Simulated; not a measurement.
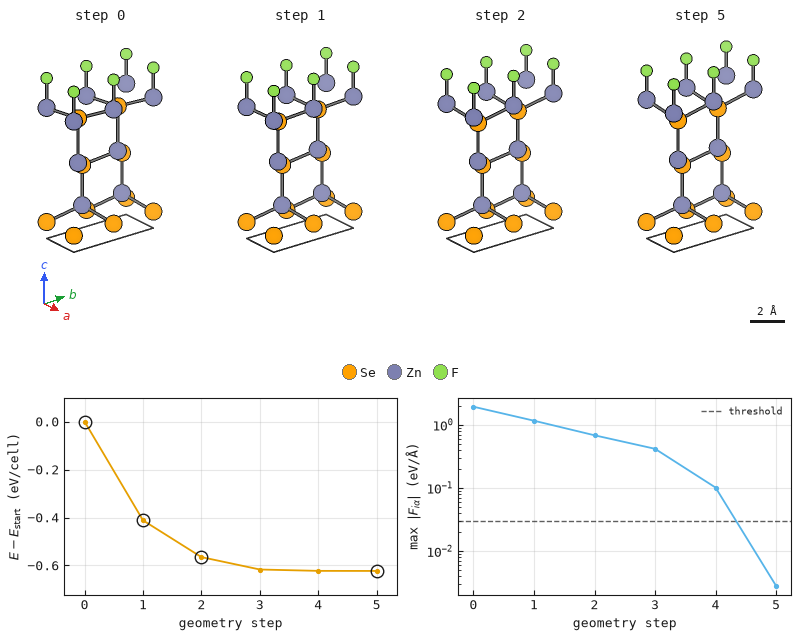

Frames of a constrained relaxation of a slab of composition Zn3Se3F (cut from the F-43m phase), marked on the history of the run. A ball-and-stick model of the 1 × 2 repeat of the cell, outlined in the plane, without the vacuum, seen slightly off an axis.

Case: F put at a top Zn site. The slab is the (1 1 1) face of ZnSe with F on it. 3 atoms are held fixed.

Theory: DFT PBEsol, scalar-relativistic, plane waves, PAW.

Input
```yaml
crystal:
  lattice:
    - [3.9832742419, 0.0, 0.0]
    - [-1.991637121, 3.4496166838, 0.0]
    - [0.0, 0.0, 26.3177420488]
  atoms:
    - { symbol: Se, position: [0.0, 0.0, 0.3229760358] }
    - { symbol: Zn, position: [0.3333333333, 0.6666666667, 0.3538708767] }
    - { symbol: Se, position: [0.3333333333, 0.6666666667, 0.4465553989] }
    - { symbol: Zn, position: [0.6666666667, 0.3333333333, 0.4709752462] }
    - { symbol: Se, position: [0.6666666667, 0.3333333333, 0.5737779194] }
    - { symbol: Zn, position: [0.0, 0.0, 0.5861920893] }
    - { symbol: F, position: [0.0, 0.0, 0.6545870145], spin: 1.0 }
basis:
  ecutwfc: 420
kpoints:
  mp_grid: { grid: [9, 9, 1] }
hamiltonian:
  xc: pbesol
scf:
  occupations: { method: gaussian, width: 0.05 }
output:
  forces: true
  eigenvalues: true
  populations: true
  write_density: true
  write_potential: true
  elf: true
  volumetric_format: npy
magnetization:
  spin_polarized: true
relax:
  adjacent_minimum: "off"
  f_tol: 0.03
  max_steps: 70
  constraints: [{ sites: [0, 1, 2] }]
efield:
  axis: 3
  dipole_correction: true
  ramp_width: 0.04
```

Run as
```bash
dft run input.yaml --threads 2 --pin off --max-ram 5120MiB --backend cpu --events-out ev --progress --plain --runs-dir out
```

Q: Describe the path.

A: Zn6 moves most: 0.49 Å along the normal (+c). Largest moves by element: Zn 0.49 Å, F 0.45 Å, Se 0.13 Å. The cell stays as it was. Among the contacts that change: Zn4–Se5 2.706 → 2.396 Å, Se5–Zn6 2.323 → 2.485 Å, Se3–Zn4 2.388 → 2.444 Å, Zn6–F7 1.800 → 1.760 Å. Bond angles that change, for instance: Se5–Zn6–F7 98.1° → 112.2°, Zn4–Se5–Zn6 98.1° → 112.2°, Se5–Zn6–Se5 118.1° → 106.6°. Over 5 geometry steps the energy falls by 0.623 eV per cell of the calculation. The largest force component left free by the constraints goes from 1.9 to 0.0028 eV/Å. The program noted that the starting moments weren't kept. The run took 3.1 min on 2 threads of Intel(R) Xeon(R) 6975P-C (Granite Rapids) (shared host), peak memory 0.89 GiB. From step 0 to 1: Se5 moves most (0.19 Å), energy −0.412 eV per cell of the calculation. From step 1 to 2: Zn6 moves most (0.19 Å), energy −0.153 eV per cell of the calculation. From step 2 to 5: Zn6 moves most (0.25 Å), energy −57.7 meV per cell of the calculation.

| step | E − E(0), meV/atom | largest force component, eV/Å |
| --- | --- | --- |
| 0 | 0.00 | 1.9342 |
| 1 | -58.83 | 1.1610 |
| 2 | -80.73 | 0.6827 |
| 3 | -88.11 | 0.4170 |
| 4 | -88.93 | 0.1015 |
| 5 | -88.97 | 0.0028 |

Limits of the set-up: the periodic images lie only 4.0 Å apart, so the values are limited by the cell's size.
